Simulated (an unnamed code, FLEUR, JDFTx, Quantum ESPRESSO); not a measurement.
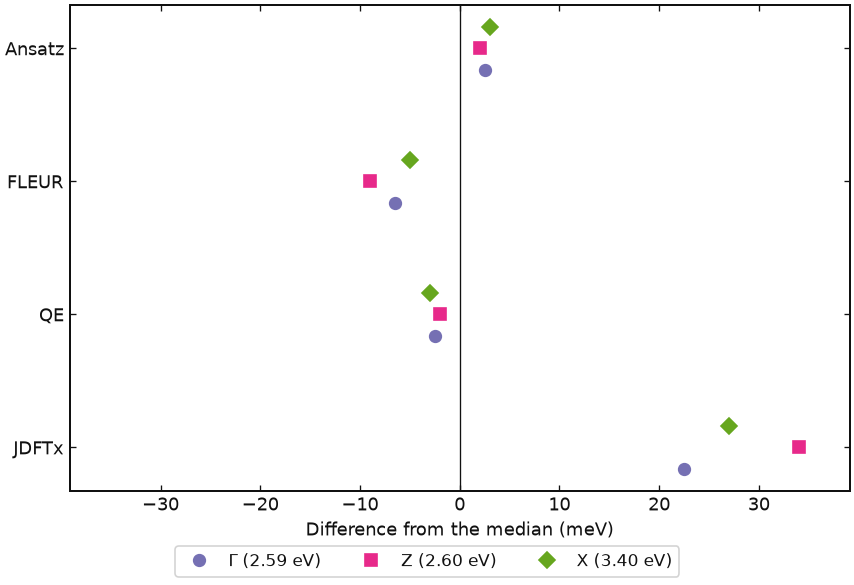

Direct gap at each named k point, for anatase TiO2, space group I4_1/amd (No. 141), 6 atoms in the primitive cell; a = 3.784 Å, c = 9.515 Å (tetragonal axes). Four programs ran PBE (no spin polarisation, no spin-orbit coupling) on the same cell and 10×10×10 k mesh. The plot shows each result less the median of the plane-wave and all-electron runs, which the legend gives. In reduced coordinates of the cell that was run, Z is (0.5, 0.5, −0.5) and X is (−0.5, 0.5, 0). The cell is at 5 GPa in the unnamed code. The smallest gap over all k points computed is less than these values: 2.14 eV in the unnamed code, from the valence top at (0, 0, 0.4) in reduced coordinates to the conduction bottom at Γ.

Question: What spread should one expect between these programs?

Answer: The plane-wave and all-electron programs (unnamed code, JDFTx, FLEUR and Quantum ESPRESSO) agree within 43 meV at these points.

```
         program          kind  valence electrons  Γ (eV)  Z (eV)  X (eV)
           JDFTx   plane waves                 48   2.617   2.637   3.428
Quantum ESPRESSO   plane waves                 48   2.592   2.601   3.398
           FLEUR  all-electron                  –   2.588   2.594   3.396
         unnamed   plane waves                 48   2.597   2.605   3.404
```

Settings. PseudoDojo-SR-PBE-0.5-standard, 1143 eV cutoff, Fermi-Dirac smearing of 0.05 eV (JDFTx). SSSP 1.3 efficiency PBE, 748 eV cutoff, Fermi-Dirac smearing of 0.05 eV (Quantum ESPRESSO). all-electron, Fermi-Dirac smearing of 0.05 eV (FLEUR MaX-R8.1 (later development tree)). Unnamed-code PAW, 420 eV cutoff, Fermi-Dirac smearing of 0.05 eV (unnamed code).

LDA, GGA and most meta-GGA functionals understate gaps.

Wall times with 6 atoms in the input: PBE single point in the unnamed code, 6.5 s on 2 threads. The times give a sense of scale. The hosts were shared, so the times are rough. The unnamed code was a development build. Quantum ESPRESSO was version 7.5.
